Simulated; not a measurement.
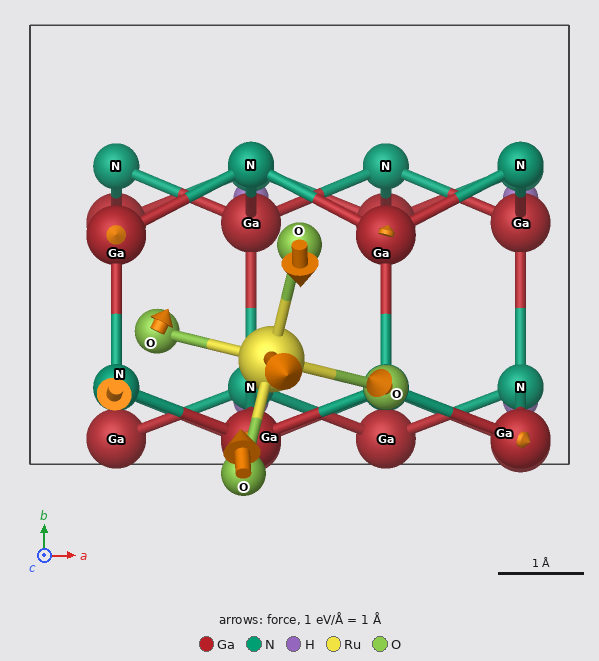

Starting geometry of a slab of composition Ga12H4RuN12O4 (cut from the P6_3mc phase) with the computed forces as orange arrows. A ball-and-stick model of the cell of the calculation, outlined in the plane, without the vacuum (origin shifted), seen along the c axis.

Case: 1 RuO4 a cell, upright, over a top N site. The slab is the (1 0 0) face of GaN with RuO4 on it. 8 atoms are held fixed.

Method: DFT PBE+D3(BJ), scalar-relativistic, plane waves, PAW.

The input:
```yaml
crystal:
  lattice:
    - [6.3931260417, 0.0, 0.0]
    - [0.0, 5.2085710379, 0.0]
    - [0.0, 0.0, 27.8976762411]
  atoms:
    - { symbol: Ga, position: [0.5, 0.000811033, 0.3392324987] }
    - { symbol: Ga, position: [0.0, 0.000811033, 0.3392324987] }
    - { symbol: "N", position: [0.5, 0.624188967, 0.3392324987] }
    - { symbol: "N", position: [0.0, 0.624188967, 0.3392324987] }
    - { symbol: Ga, position: [0.75, 0.500811033, 0.3723093848] }
    - { symbol: Ga, position: [0.25, 0.500811033, 0.3723093848] }
    - { symbol: "N", position: [0.75, 0.124188967, 0.3723093848] }
    - { symbol: "N", position: [0.25, 0.124188967, 0.3723093848] }
    - { symbol: Ga, position: [0.75, 0.0092534445, 0.4390305032] }
    - { symbol: Ga, position: [0.25, 0.0092534445, 0.4390305032] }
    - { symbol: "N", position: [0.75, 0.6293709559, 0.4380130373] }
    - { symbol: "N", position: [0.25, 0.6293709559, 0.4380130373] }
    - { symbol: Ga, position: [0.0, 0.5011717721, 0.4701235872] }
    - { symbol: Ga, position: [0.5, 0.5011717721, 0.4701235872] }
    - { symbol: "N", position: [0.0, 0.1268203968, 0.4722541694] }
    - { symbol: "N", position: [0.5, 0.1268203968, 0.4722541694] }
    - { symbol: Ga, position: [0.0, 0.0091107632, 0.5417521728] }
    - { symbol: Ga, position: [0.5, 0.0091107632, 0.5417521728] }
    - { symbol: "N", position: [0.0, 0.6329136872, 0.5384107762] }
    - { symbol: "N", position: [0.5, 0.6329136872, 0.5384107762] }
    - { symbol: Ga, position: [0.25, 0.4726786572, 0.5614849047] }
    - { symbol: Ga, position: [0.75, 0.4726786572, 0.5614849047] }
    - { symbol: "N", position: [0.25, 0.1265606485, 0.5714874698] }
    - { symbol: "N", position: [0.75, 0.1265606485, 0.5714874698] }
    - { symbol: H, position: [0.5, 0.0963018963, 0.2854769221] }
    - { symbol: H, position: [0.0, 0.0963018963, 0.2854769221] }
    - { symbol: H, position: [0.5, 0.5564592454, 0.3047707732] }
    - { symbol: H, position: [0.0, 0.5564592454, 0.3047707732] }
    - { symbol: Ru, position: [0.5378823383, 0.1903464237, 0.6957738071] }
    - { symbol: O, position: [0.4859151568, -0.0700119236, 0.731160267] }
    - { symbol: O, position: [0.75, 0.1265606485, 0.6603837627] }
    - { symbol: O, position: [0.5898495198, 0.450704771, 0.731160267] }
    - { symbol: O, position: [0.3257646765, 0.2541321989, 0.6603837627] }
basis:
  ecutwfc: 420
kpoints:
  mp_grid: { grid: [3, 3, 1] }
hamiltonian:
  xc: pbe
  dispersion: d3bj
scf:
  occupations: { method: gaussian, width: 0.05 }
output:
  forces: true
  eigenvalues: true
  write_density: true
  write_potential: true
  elf: true
  volumetric_format: npy
relax:
  adjacent_minimum: "off"
  f_tol: 0.04
  max_steps: 100
  constraints: [{ sites: [0, 1, 2, 3, 4, 5, 6, 7] }]
efield:
  axis: 3
  dipole_correction: true
  ramp_width: 0.04
```

Run as
```bash
dft run input.yaml --threads 4 --pin off --max-ram 10240MiB --backend cpu --events-out ev --progress --plain --runs-dir out
```

Q: What follows when this structure is relaxed?

A: It isn't relaxed: the largest force vector, on Ru29, is 1.46 eV/Å. The final displacements have little in common with the starting forces (cosine between the two patterns 0.19). The largest move is that of O32, 3.10 Å at 73° to the normal (−c side). By element the largest moves are O 3.10 Å, Ru 1.50 Å, Ga 0.39 Å, N 0.16 Å. H stays in place. The lattice vectors keep their values. Some distances before and after: Ga22–O33 4.033 → 1.859 Å, N24–O31 2.480 → 1.499 Å, Ru29–O31 1.710 → 1.883 Å, Ga22–N24 1.824 → 1.969 Å. New near contacts form, among them: Ga22–O33 (4.03 → 1.86 Å), N24–O31 (2.48 → 1.50 Å). Among the angles between lasting bonds that change: O31–Ru29–O33 109.5° → 92.3°, O30–Ru29–O32 109.5° → 125.5°, N19–Ga22–N24 118.8° → 105.7°. Over 32 accepted moves (33 points after the start) the energy falls by 1.424 eV per cell of the calculation. Largest force component left free by the constraints: 1.4 eV/Å at the start, 0.0098 eV/Å at the end. 1 step only repeated the SCF at the same geometry. Cost: 35 min on 4 threads of Intel(R) Xeon(R) Processor @ 2.50GHz (Skylake/Cascade Lake), on a shared host, peak memory 3.2 GiB.

Limits of the set-up: the periodic images lie only 5.2 Å apart, so the values are limited by the cell's size.
